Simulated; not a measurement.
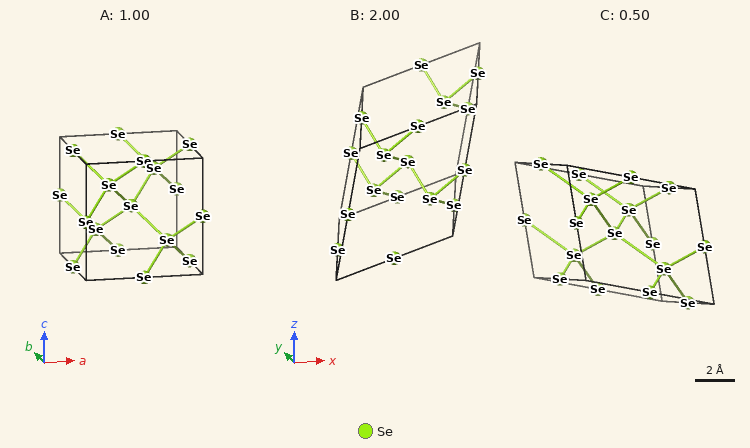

A scan of solid Se (Fd-3m): the ratio of the cell's length along [111] to its lengths across, counted as 1 for the reference, is changed at fixed volume (a trigonal path), with the atoms kept at their fractional coordinates. x, y and z are the Cartesian axes of the input. The picture is a ball-and-stick view of the conventional cell (4 times the calculation's cell), seen slightly off an axis. Lengths and directions refer to the drawn axes.

Level of theory: DFT PBEsol, scalar-relativistic, plane waves, PAW. Set-up: plane-wave cutoff 420 eV; k-point mesh 14 × 14 × 14; occupations gaussian; smearing width 0.15 eV; no spin polarisation. Energies (free energies at the smearing named) are counted from the cell as listed in its source, which wasn't relaxed.

Rank the frames from lowest to highest energy.

Answer. Lowest first: A (the relative ratio 1.00, 0 meV/atom), B (the relative ratio 2.00, 249 meV/atom), C (the relative ratio 0.50, 2453 meV/atom). Over the whole scan: the lowest computed point lies at the relative ratio 0.71 (−188 meV/atom). At the ends of the scan the energy is 2453 meV/atom (0.50) and 249 meV/atom (2.00). The distortion takes the space group from Fd-3m to R-3m. At the relative ratio 2.00 the cell of the drawing goes a 6.251 → 7.017 Å, b 6.251 → 7.017 Å, c 6.251 → 7.017 Å, α 90.0° → 60.0°, β 90.0° → 60.0°, γ 90.0° → 60.0°.

Cost: 5 of the runs behind this (PBEsol single point; inputs of 2 atoms) took 5.8 to 19 s of wall time each (median 16 s), on one thread (processor not recorded). The program was a development build.
